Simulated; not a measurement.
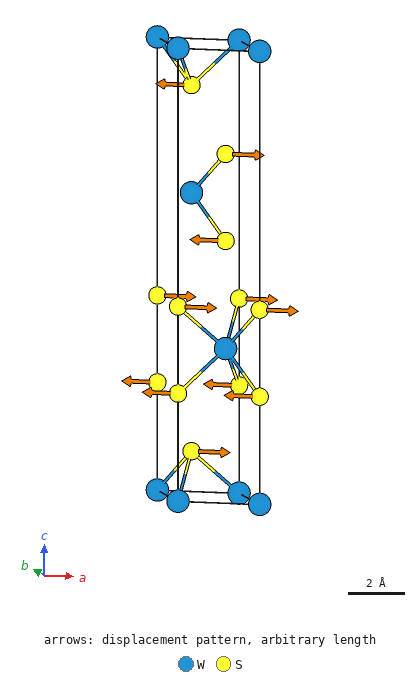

The lowest optical mode of a crystal of WS₂ relaxed at 18 GPa, space group R3m (No. 160), at the zone centre. The orange arrows are the displacements of the atoms (eigenvector over the root of the mass), of arbitrary overall length and sign. A ball-and-stick model of the conventional cell (3 times the calculation's cell), seen slightly off an axis. Lengths and directions refer to the drawn axes.

Method: DFT PBEsol, scalar-relativistic, plane waves, PAW. (plane-wave cutoff 420 eV; k-point mesh 12 × 12 × 12; occupations gaussian; smearing width 0.01 eV; target pressure 18 GPa; no spin polarisation)

Frequencies are those without the non-analytic (LO–TO) term.

> Is this crystal at a minimum with respect to the drawn distortion?

Yes: this softest mode has a real frequency, and so have all others here. That speaks for this wave vector alone: the rest of the zone isn't judged here. This is the E mode (doubly degenerate; one member of the set is drawn) at 40.7 meV, the lowest optical level, infrared- and Raman-active by symmetry. The W atoms hardly move; all motion is along a.

Limits of the set-up: without a dispersion correction the spacing of layers or molecules that only dispersion holds together is unreliable.

Time and hardware: the PBEsol phonon run behind this needed 3.2 min (wall time) on one thread of Intel Xeon 6975P-C (Granite Rapids), with a peak memory of 1.4 GiB. Command: `dft run input.yaml --threads 1 --pin off --max-ram 3072MiB --backend cpu --events-out ev --progress --plain --runs-dir out`. The host was shared, so the time is rough. The program was a development build.
